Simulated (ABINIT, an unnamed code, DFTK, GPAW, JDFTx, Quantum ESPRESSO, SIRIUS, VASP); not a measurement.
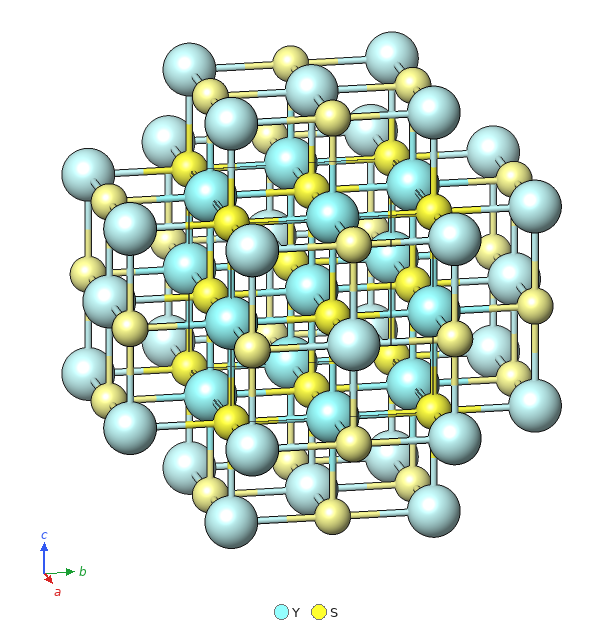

YS, rock salt (NaCl type), space group Fm-3m (No. 225), a = 5.487 Å, b = 5.487 Å, c = 5.487 Å, α = 90.00°, β = 90.00°, γ = 90.00° (20.65 Å³/atom). Ball-and-stick representation of a periodic structure, projected slightly off an axis. One conventional unit cell is framed, with atoms on its boundary repeated. The bonded neighbours beyond the faces are included, in fainter colours. The cell is a structure as deposited in the Crystallography Open Database.

The cell was scaled uniformly, at fixed shape and fractional positions, in eight programs or potential sets. Alike in all runs: functional PBE; k mesh 8 × 8 × 8 on the run's cell of 2 atoms; occupations fermi-dirac, width 0.05 eV; no spin polarisation; no spin-orbit coupling.

Energies from unnamed-code LAPW (all-electron):

| volume (Å³/atom) | E − E(lowest point) (meV/atom) |
| --- | --- |
| 19.414 | 48.82 |
| 19.827 | 27.33 |
| 20.240 | 12.46 |
| 20.653 | 3.55 |
| 21.066 | 0.00 |
| 21.479 | 1.29 |
| 21.892 | 6.93 |

Q: What equilibrium volume and bulk modulus do these points give?

A: V0 = 21.16 Å³/atom (a0 = 5.532 Å), B0 = 93.7 GPa and B0′ = 4.3. V0 lies 2.4 % above the volume of the cell as given.

The same fit in all programs:

| program | V0 (Å³/atom) | a0 (Å) | B0 (GPa) | B0′ |
| --- | --- | --- | --- | --- |
| unnamed-code LAPW (all-electron) | 21.16 | 5.532 | 93.7 | 4.3 |
| Quantum ESPRESSO (SSSP 1.3 efficiency) | 21.14 | 5.530 | 93.8 | 4.3 |
| SIRIUS (PseudoDojo 0.4.1 standard) | 21.16 | 5.532 | 93.7 | 4.3 |
| DFTK (PseudoDojo 0.4.1 standard) | 21.16 | 5.532 | 93.7 | 4.3 |
| VASP (PBE potentials, release 64 Y_sv, S) | 21.14 | 5.530 | 93.5 | 4.3 |
| ABINIT (JTH PAW PBE v2.0) | 21.15 | 5.531 | 93.4 | 4.5 |
| GPAW (PAW data 1.2.1) | ? | ? | ? | ? |
| JDFTx (PseudoDojo 0.5 standard) | 21.16 | 5.532 | 93.7 | 4.3 |

Q: What does GPAW (PAW data 1.2.1) give?

A: V0 = 21.09 Å³/atom, a0 = 5.526 Å, B0 = 93.9 GPa and B0′ = 4.4. The other rows span 21.14 to 21.16 Å³/atom and 93.4 to 93.8 GPa.

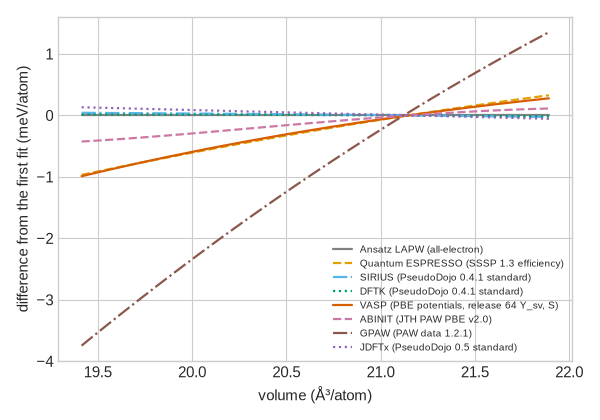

Each fitted curve, counted from its own minimum, less that of unnamed-code LAPW (all-electron). With one functional throughout, the spread comes from potentials, basis sets and numerical settings; B0′ is uncertain by a few tenths over so narrow a range.

Wall time with 2 atoms in the input: PBE equation of state in the unnamed code, 46 s on one thread. Time covers all that its run computed. The hosts were shared, and the unnamed code was a development build. Quantum ESPRESSO was version 7.5.
